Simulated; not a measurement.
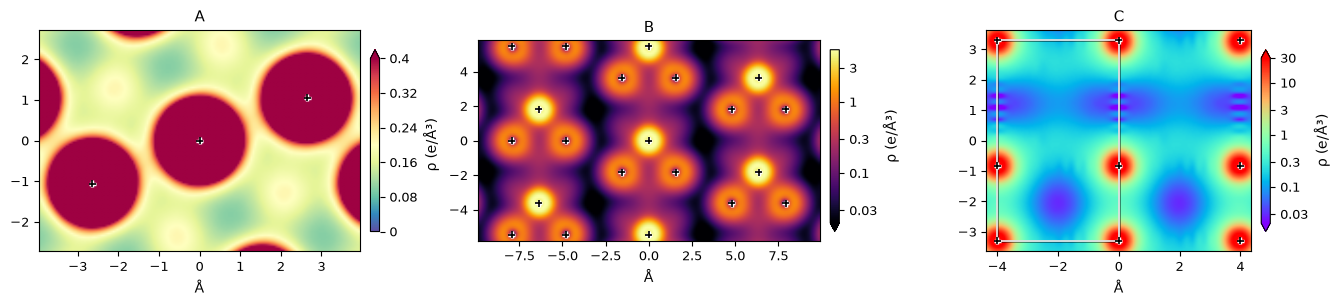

The valence electron density of 3 systems, each on a plane through atoms (crosses mark nuclei in the plane).

Theory: DFT PBEsol, scalar-relativistic, plane waves, PAW.

System 1: WS2, the (110) plane of the conventional cell. Space group R3m.

```
W S
1.0
     3.14761    0.00000    0.00000
    -1.57380    2.72591    0.00000
     0.00000    0.00000   19.11139
W S
3 6
Direct
  0.66667 0.33333 0.33266
  0.33333 0.66667 0.66600
  0.00000 0.00000 0.99933
  0.66667 0.33333 0.08130
  0.33333 0.66667 0.41463
  0.00000 0.00000 0.74796
  0.33333 0.66667 0.25068
  0.00000 0.00000 0.58401
  0.66667 0.33333 0.91734
```

System 2: Ge, the (100) plane of the conventional cell. Space group P6₃/mmc; a cell that goes back to a database of computed crystals (as listed there, or changed since), not necessarily the ambient phase.

```xyz
4
Lattice="3.9986 0.0000 0.0000 -1.9993 3.4629 0.0000 0.0000 0.0000 6.5921" Properties=species:S:1:pos:R:3 pbc="T T T"
Ge    1.9993    1.1543    0.4138
Ge    0.0000    2.3086    3.7099
Ge    1.9993    1.1543    2.8822
Ge    0.0000    2.3086    6.1782
```

System 3: Ag, the (11̄0) plane of the conventional cell. Space group P-1; a structure from a database of computed crystals, not necessarily the ambient phase; changed on purpose from its base cell (strain -0.0400 x Voigt [0, 0, 0, 0, 0, 1], atoms carried along); computed without spin polarisation.

Which map belongs to which system?

Panel A is system 3, Ag: the plane holds Ag. Ag–Ag (2.85 Å): ρ is about 0.23 e/Å³ halfway. Panel B is system 1, WS2: the plane holds W and S. W–S (2.40 Å): the density is about 0.64 e/Å³ at the midpoint. Panel C is system 2, Ge: the plane holds Ge. Ge–Ge (2.47 Å): ρ at the midpoint is about 0.49 e/Å³.

Wall-clock times, where recorded: PBEsol cell relaxation (4 atoms), 24 s on 2 threads of Intel Xeon Platinum 8259CL (Skylake/Cascade Lake); PBEsol single point (3 atoms), 3.2 min on one thread of Intel Xeon Platinum 8488C (Sapphire Rapids). Launch command of the longer: `dft run input.yaml --threads 1 --pin off --max-ram 2560MiB --backend cpu --events-out ev --progress --plain --runs-dir out`. The times give a sense of scale, and aren't a controlled comparison. The hosts were shared, so the times are rough. The program was a development build.
